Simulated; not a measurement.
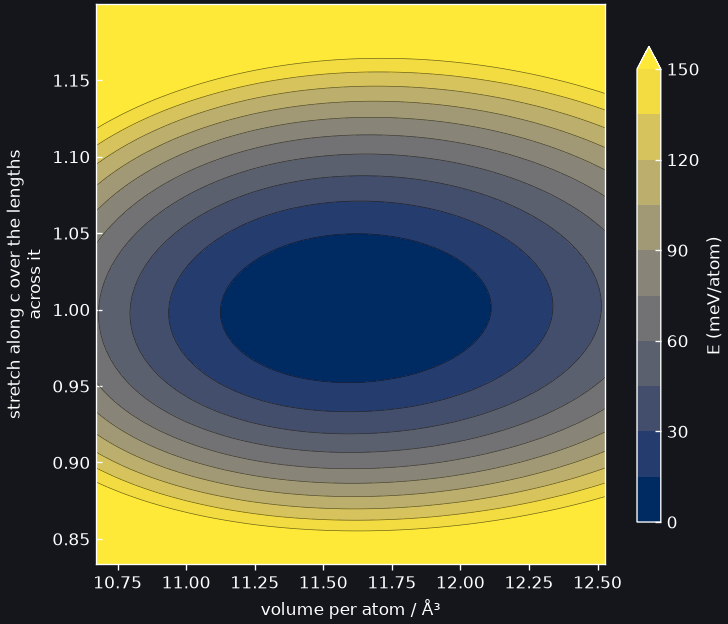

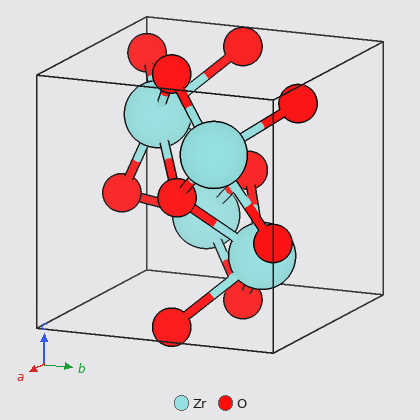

Energy landscape of ZrO₂ (Pca2_1, No. 29; 12 atoms in the cell). The energy is mapped over volume and the cell's shape. The first coordinate is: volume per atom; the second: stretch along c over the lengths across it, relative to the relaxed cell. Nothing is relaxed (fractional coordinates fixed). The scan uses a 7 × 7 grid. Points are written as (first, second). Energies are in meV/atom, from the lowest grid point. These are results of an electronic-structure code, DFT PBE, scalar-relativistic, plane waves, PAW, not measurements. Settings: cutoff 520 eV, k-mesh 6×6×6, gaussian smearing 0.05 eV, no spin polarisation.

The picture shows filled contours, one colour for all values above the top of the scale. Between grid points the surface is interpolated. The second picture is the structure at the lowest point

**What does the map say about the system?**

The lowest grid point is at (11.60 Å³, 1.000). No other kind of well shows on this grid. The highest grid point, (10.67 Å³, 1.200), lies 293 meV/atom above the lowest. Round the minimum the two coordinates are nearly uncoupled. The gap on the k-mesh is 3.9 eV at the lowest point and runs from 2.2 to 4.2 eV over the map.

The whole map (49 points run) took 28 min on 4 threads of Arm Neoverse N1 (shared host).

PAW datasets: the set soft_1.
